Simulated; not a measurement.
Zr2O

The calculation's input:

```
crystal:
  lattice:
    - [4.9355781721, 0.0, 0.0]
    - [0.0, 4.9355781721, 0.0]
    - [0.0, 0.0, 4.5407319183]
  atoms:
    - { symbol: Zr, position: [0.25, 0.25, 0.75] }
    - { symbol: Zr, position: [0.75, 0.25, 0.25] }
    - { symbol: Zr, position: [0.25, 0.75, 0.25] }
    - { symbol: Zr, position: [0.75, 0.75, 0.75] }
    - { symbol: O, position: [0.0, 0.0, 0.0] }
    - { symbol: O, position: [0.5, 0.5, 0.5] }
basis:
  ecutwfc: 420
kpoints:
  mp_grid: { grid: [12, 12, 12] }
hamiltonian:
  xc: pbesol
scf:
  occupations: { method: gaussian, width: 0.15 }
output:
  forces: true
  stress: true
  eigenvalues: true
  write_density: true
  write_potential: true
  elf: true
  volumetric_format: npy
```

Command:

```sh
dft run input.yaml --threads 1 --pin off --max-ram 2560MiB --backend cpu --events-out ev --progress --plain --runs-dir out
```

Below, planes, directions and counts refer to the conventional cell (a = 4.94 Å, b = 4.94 Å, c = 4.54 Å, α = 90.00°, β = 90.00°, γ = 90.00°).

Space group P4₂/nnm; a cell that goes back to a database of computed crystals (as listed there, or changed since), not necessarily the ambient phase.

All numbers below come from an electronic-structure code, DFT PBEsol, scalar-relativistic, plane waves, PAW.

The density is the valence pseudo-density of a PAW calculation; it isn't the true density close to the nuclei.

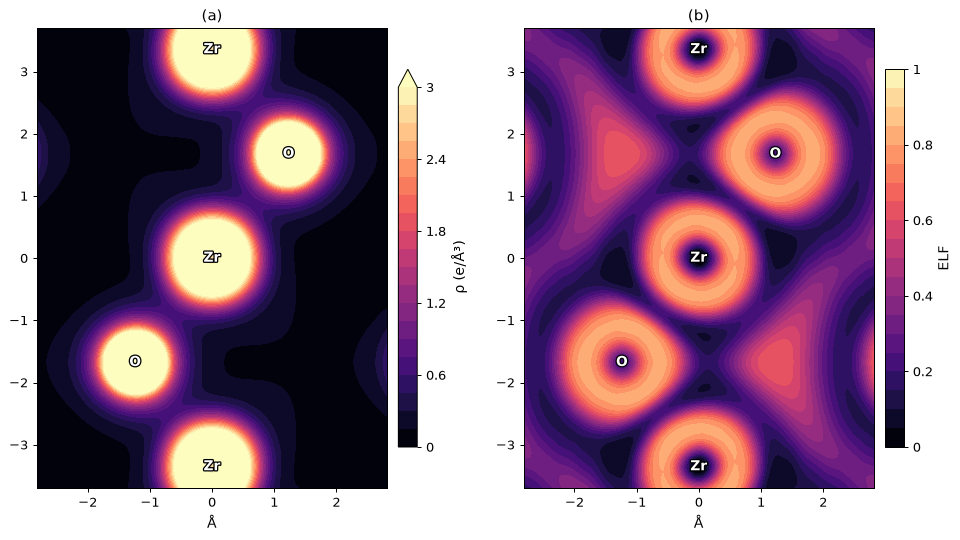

Figure 1. (a) valence electron density; (b) electron localisation function on the (101) plane of the conventional cell.

> Interpret the plot.

Atoms in the plane: Zr and O. Zr–O (2.08 Å): ρ at the midpoint is about 0.7 e/Å³; the ELF peaks at about 0.80 in the valence shell of O, 0.6 Å from its nucleus, and drops to about 0.20 between the two atoms (no shared electron pair shows on this line). Between the atoms the lowest density in this plane is 0.08 e/Å³. The features right at Zr lie inside the PAW spheres, where the map follows smoothed inner orbitals and isn't to be read closely.

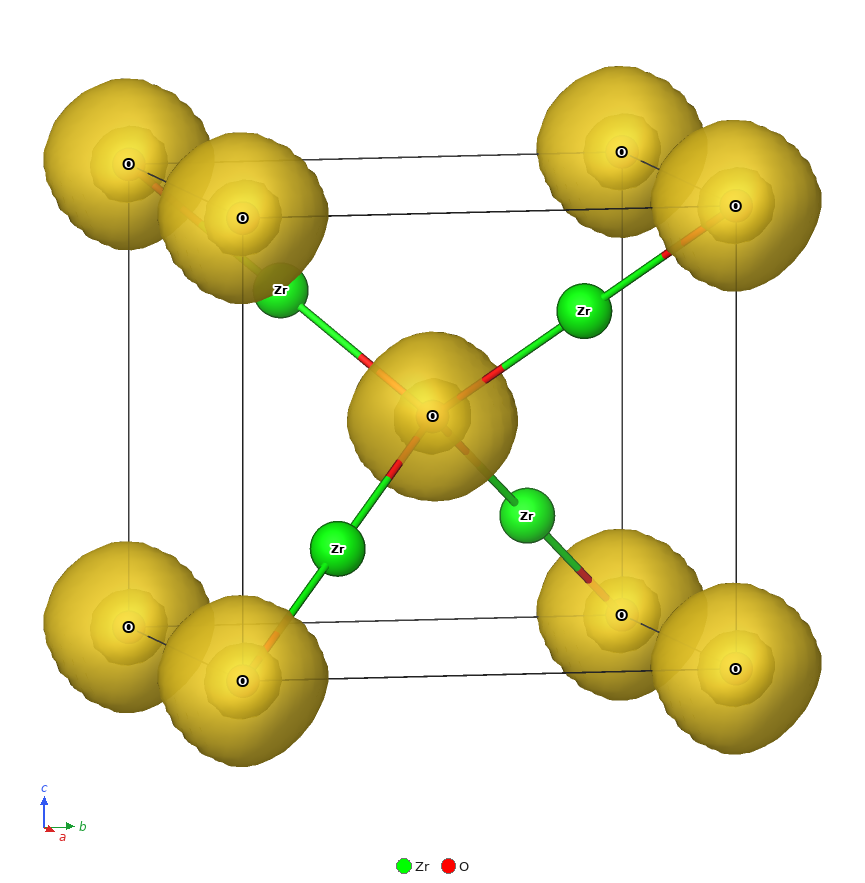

Figure 2. Isosurface of the ELF at 0.7 (yellow), seen slightly off an axis. Core shells and regions of very low density are left out. Sticks mark near contacts.

> Where are the electrons localised?

At this value the surface marks out two regions wrapped around O (the valence shell of each), counted in one cell of 6 atoms. Any copies at cell faces, edges or corners count once.

> Does the calculation make it a metal, or give it a gap?

It is gapless in this calculation (a metal or semimetal).

Run time: the PBEsol single point behind this (6 atoms in its input) took 61 s (wall time) on one thread of Intel Xeon at 2.7 GHz, with a peak memory of 0.76 GiB. The host was shared with other jobs. The program was a development build.
